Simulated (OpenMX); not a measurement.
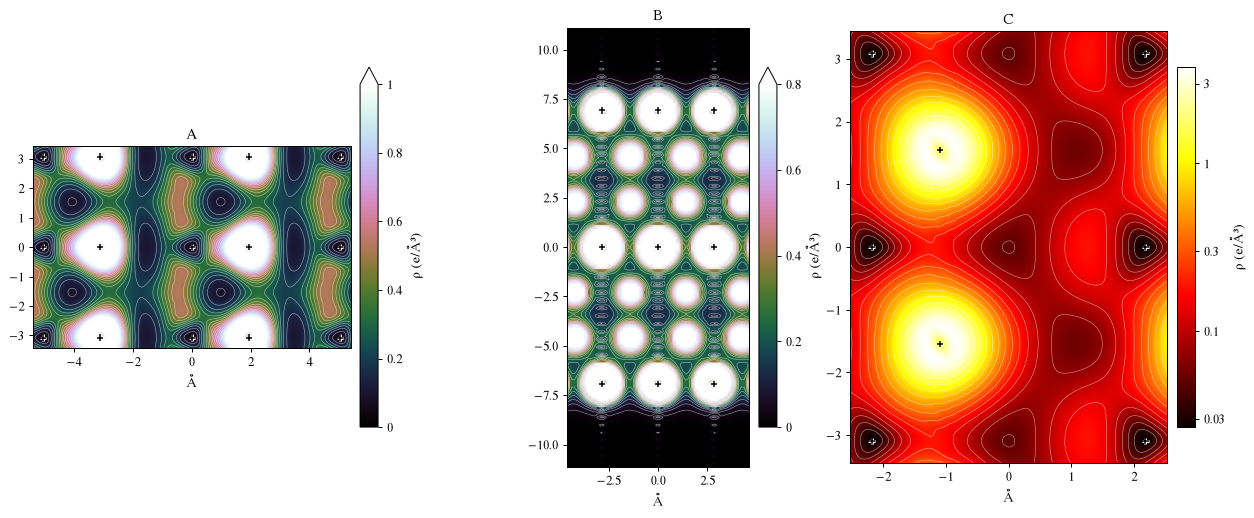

The valence pseudo-density of 3 systems, each on a plane through atoms (crosses mark nuclei in the plane).

Level of theory: Kohn-Sham DFT of a periodic cell, PBE, OpenMX 2013 PBE set (OpenMX 3.8.5).

System 1: SiC, the (11̄0) plane of the conventional cell. Space group P6₃mc; not relaxed (largest force 0.8 eV/Å); computed pressure about 5 GPa in this cell.

```xyz
4
Lattice="3.0760 0.0000 0.0000 -1.5380 2.6639 0.0000 0.0000 0.0000 5.0480" Properties=species:S:1:pos:R:3 pbc="T T T"
Si    1.5380    0.8880    2.5240
Si    0.0000    1.7759    0.0000
C     1.5380    0.8880    4.4675
C     0.0000    1.7759    1.9435
```

System 2: AlN, the (011) plane of the conventional cell. Space group F-43m; a cell that goes back to a database of computed crystals (as listed there, or changed since), not necessarily the ambient phase; computed pressure about 4 GPa in this cell.

```yaml
crystal:
  lattice:
    - [4.36799, 0.00000, 0.00000]
    - [0.00000, 0.00000, -4.36799]
    - [0.00000, 4.36799, 0.00000]
  atoms:
    - { symbol: Al, position: [0.50000, 0.50000, 0.00000] }
    - { symbol: Al, position: [0.00000, 0.50000, 0.50000] }
    - { symbol: Al, position: [0.00000, 0.00000, 0.00000] }
    - { symbol: Al, position: [0.50000, 0.00000, 0.50000] }
    - { symbol: N, position: [0.25000, 0.75000, 0.25000] }
    - { symbol: N, position: [0.75000, 0.75000, 0.75000] }
    - { symbol: N, position: [0.75000, 0.25000, 0.25000] }
    - { symbol: N, position: [0.25000, 0.25000, 0.75000] }
```

System 3: Pd4Au3 (slab), the (010) plane of the calculation cell, a cut from vacuum to vacuum. 

```
CELL_PARAMETERS angstrom
2.85245 0.00000 0.00000
-1.42623 2.47030 0.00000
0.00000 0.00000 28.83559
ATOMIC_POSITIONS crystal
Pd 0.33333 0.66667 0.26010
Au 0.66667 0.33333 0.34006
Pd 0.00000 0.00000 0.42003
Au 0.33333 0.66667 0.50000
Pd 0.66667 0.33333 0.57997
Au 0.00000 0.00000 0.65994
Pd 0.33333 0.66667 0.73990
```

> Which map belongs to which system?

Panel A is system 1, SiC: the plane holds Si and C. Si–C (1.94 Å): ρ is about 0.76 e/Å³ halfway. Panel B is system 3, Pd4Au3: the plane holds Pd and Au. Pd–Pd (2.85 Å): the density is about 0.26 e/Å³ at the midpoint. Panel C is system 2, AlN: the plane holds Al and N. Al–N (1.89 Å): ρ is about 0.64 e/Å³ halfway.

Wall time of the runs: PBE band structure (2 runs, 2 to 4 atoms), 82 s to 2.3 min each; PBE single point (7 atoms), 9.4 min. They ran on one thread of various Arm Neoverse and Intel Xeon processors. Launch command of the longest: `openmx Pd4Au3.dat -nt 1 > Pd4Au3.std`. The times give a sense of scale, and aren't a controlled comparison. The hosts were shared with other jobs, which can slow a run.
